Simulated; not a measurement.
Input of the run:

```yaml
crystal:
  lattice:
    - [3.9855, 0.0, 0.0]
    - [0.0, 2.8369, 2.84515]
    - [0.0, -2.8369, 2.84515]
  atoms:
    - { symbol: Ba, position: [0.0, 0.0, 0.0] }
    - { symbol: Ti, position: [0.5, 0.5124, 0.5124] }
    - { symbol: O, position: [0.5, 0.99184, 0.50524] }
    - { symbol: O, position: [0.5, 0.50524, 0.99184] }
    - { symbol: O, position: [0.0, 0.4874, 0.4874] }
kpoints:
  mp_grid: { grid: [7, 7, 7] }
  band_path:
    path:
      - [0.0, 0.0, 0.0]
      - [0.0, 0.4985522663, -0.4985522663]
      - [0.0, 0.0, -0.5]
      - [-0.5, 0.0, -0.5]
      - [-0.5, 0.4985522663, -0.4985522663]
      - [-0.5, 0.0, 0.0]
      - [0.0, 0.0, 0.0]
      - [0.0, -0.5, -0.5]
    npoints: 10
scf:
  occupations: { method: fermi_dirac, width: 0.05 }
hamiltonian:
  xc: r2scan
  pseudopotentials: { kind: all_electron, lapw: { basis_error: 0.002 } }
output:
  forces: true
  stress: true
  eigenvalues: true
```

System: BaTiO$_{3}$, space group Amm2, 5 atoms in the primitive cell.

r2SCAN, all-electron LAPW, no spin polarisation, no spin-orbit coupling, 7×7×7 k mesh, Fermi-Dirac smearing of 0.05 eV.

What does the calculation give for the electronic structure? The path is Γ–X–S–R–A–Z–Γ–Y.

A semiconductor. The gap along this path is 2.26 eV and indirect, from the valence-band top at A to the conduction-band bottom at Γ; the smallest direct gap is 2.44 eV, at Γ. At R the top valence band lies only 0.05 eV lower. The top valence level at A is a single band, not degenerate (spin aside). The next level lies only 0.01 eV lower. The top valence band spans 0.9 eV and the lowest conduction band 2.3 eV. The direct gaps are 3.19 eV at Z, 3.97 eV at R and 2.44 eV at Γ.

LDA, GGA and most meta-GGA functionals understate gaps. In reduced coordinates of the cell that was run, X is (0, 0.499, −0.499), S is (0, 0, −0.5), R is (−0.5, 0, −0.5), A is (−0.5, 0.499, −0.499), Z is (−0.5, 0, 0) and Y is (0, −0.5, −0.5).

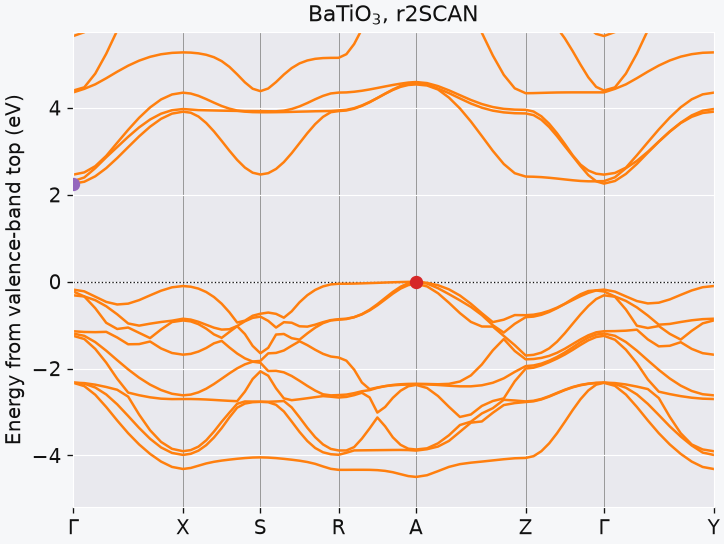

Band structure. Energies are counted from the top of the valence band. The path runs straight from each named point to the next.

A run of the r2SCAN band structure behind this (5 atoms in its input) took 40 s of wall time on 4 threads of Intel Xeon Platinum 8375C (Ice Lake), with a peak memory of 0.86 GiB. Command: `dft run input.yaml --threads 4 --pin off --max-ram 12288MiB --backend cpu --events-out ev --progress --plain --runs-dir out`. The host was shared, and the program was a development build.
